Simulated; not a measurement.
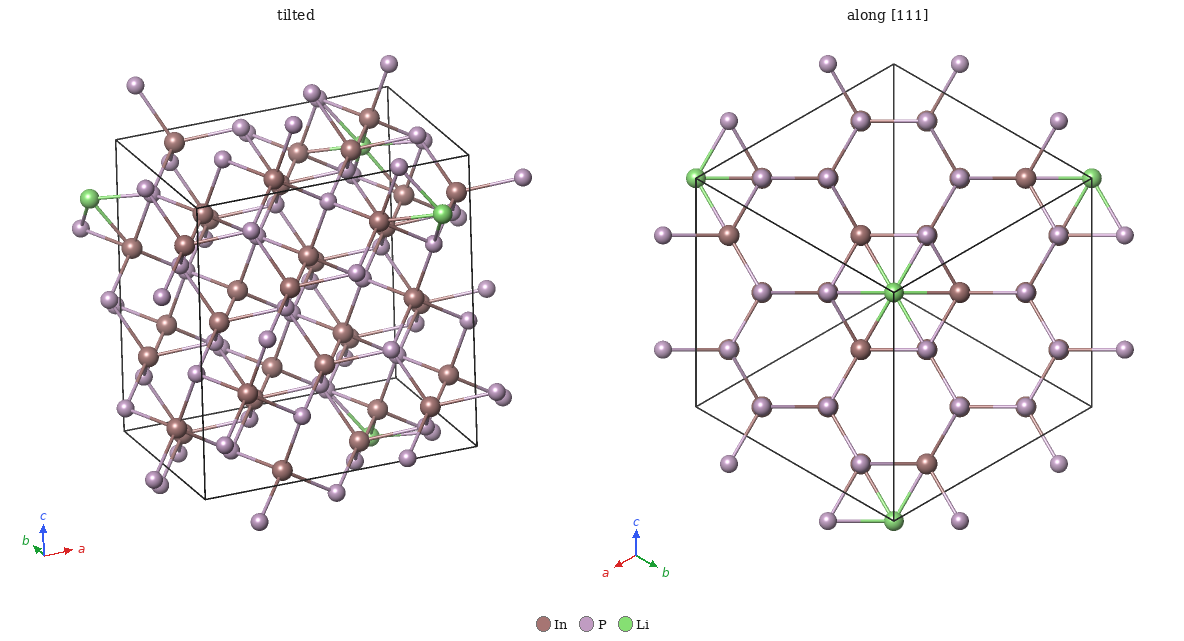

This ball-and-stick model is shown slightly off an axis and along [111]. Atoms at the boundary of the simulation cell (the box) are drawn once for each face, edge or corner they touch. Some neighbours outside the box are added. Cell: a = 10.884 Å, b = 10.884 Å, c = 10.884 Å, α = 84.04°, β = 84.04°, γ = 84.04°.

Give a description of the structure.

The solid is LiIn$_{24}$P$_{24}$. The lattice is rhombohedral (trigonal R) and the space group R3 (No. 146). In the cell are 1 Li, 24 In, 24 P, which makes 1 formula unit. Around each Li lie three In and three P (about 2.5 Å to In, 2.5 Å to P). The coordination, counted out to bonding distance, is In 4 to 5 (mean 4.1) and P 4 to 5 (mean 4.1). The bonds build a three-dimensional framework.

The model was built from a structure listed in the Materials Project, repeated into a supercell with a point defect put in. Earlier steps of the study may have refined or changed the cell and positions. It was set up as input for a calculation with the program.
